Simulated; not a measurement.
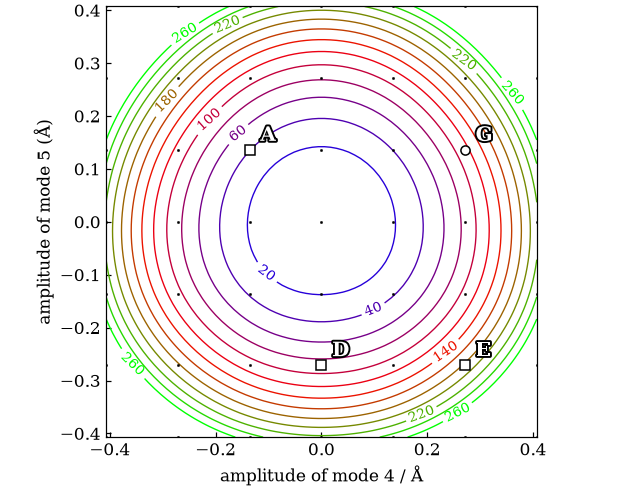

GaSb (P6_3mc, No. 186; 4 atoms in the cell). The energy is mapped over two normal modes frozen in (zone-centre modes of the 4-atom cell of this scan). The first coordinate is: amplitude of mode 4 (36 cm⁻¹), largest displacement; the second: amplitude of mode 5 (36 cm⁻¹), largest displacement. Nothing is relaxed (the cell and all other modes fixed). The scan uses a 7 × 7 grid; 28 points were computed and 21 follow by symmetry. Points are written as (first, second). Energies are in meV per cell, from the lowest grid point. 39 points of the grid have a gap on the k-mesh. The calculation used DFT LDA, scalar-relativistic, plane waves, PAW. Settings: cutoff 420 eV, k-mesh 9×9×6 in the order of the run's cell vectors, gaussian smearing 0.03 eV, no spin polarisation.

The picture shows contour lines labelled in meV (none above 260), dots at the grid points, lettered points. Between grid points the surface is interpolated.

Question: Rank the lettered points by energy, lowest first.

Answer: A (40 meV), D (88 meV), G (114 meV), E (184 meV).

Question: What kind of point is each of A, D, E, G: minimum, saddle, maximum or slope?

Answer: A: on a slope; D: on a slope; E: on a slope; G: on a slope. (In these two coordinates alone; a stationary point may lie a little off the grid point.)

PAW datasets: the set soft_1.

The run behind this (4 atoms in its input) took 22 min on 2 threads of Arm Neoverse N1. The command was `dft run input.yaml --threads 2 --pin off --max-ram 4096MiB --backend cpu --events-out ev --progress --plain --runs-dir out`. The host was shared, so the time is rough. The program was a development build.
